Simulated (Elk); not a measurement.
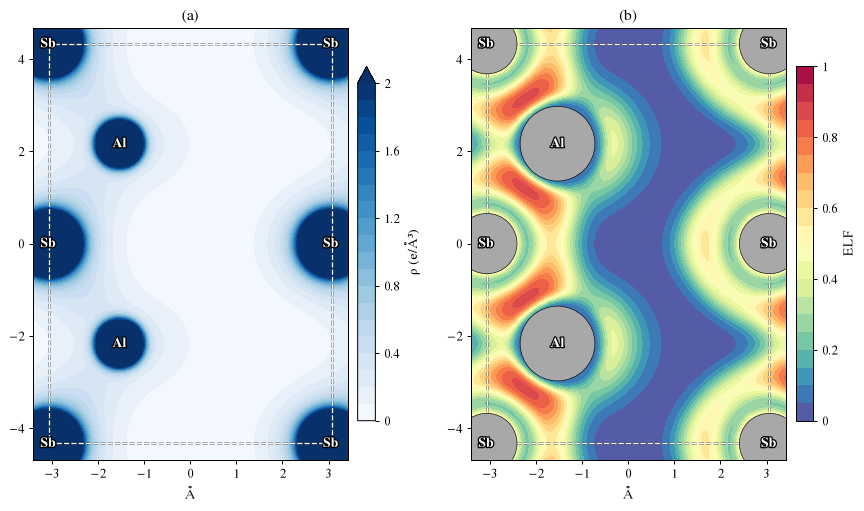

Figure. AlSb. (a) total electron density; (b) ELF on the (011) plane of the conventional cell. Grey discs cover the atomic cores in the ELF map.

Space group F-43m.

All numbers below come from Elk Kohn-Sham DFT of a periodic cell, PBE, APW+lo converged (Elk 11.2.3 (patched build)).

Read the bonding off the picture.

Answer. The section cuts through Sb and Al sites. Al–Sb (2.65 Å): the density is about 0.42 e/Å³ at the midpoint, with its minimum of 0.34 e/Å³ about 0.9 Å from Al; the ELF peaks at about 0.85 between the atoms, as expected for a covalent bond. Between the atoms the lowest density in this plane is 0.01 e/Å³.

Does the calculation give a band gap?

Answer. It is gapped, with a Kohn–Sham gap of 1.2 eV on the k-point mesh, an upper bound to the gap of this method.

Timing: the PBE single point behind this (2 atoms in its input) took 1.8 min on 4 threads of Arm Neoverse V1. The command was `OMP_NUM_THREADS=4 elk`. The host was shared with other jobs, which can slow a run.
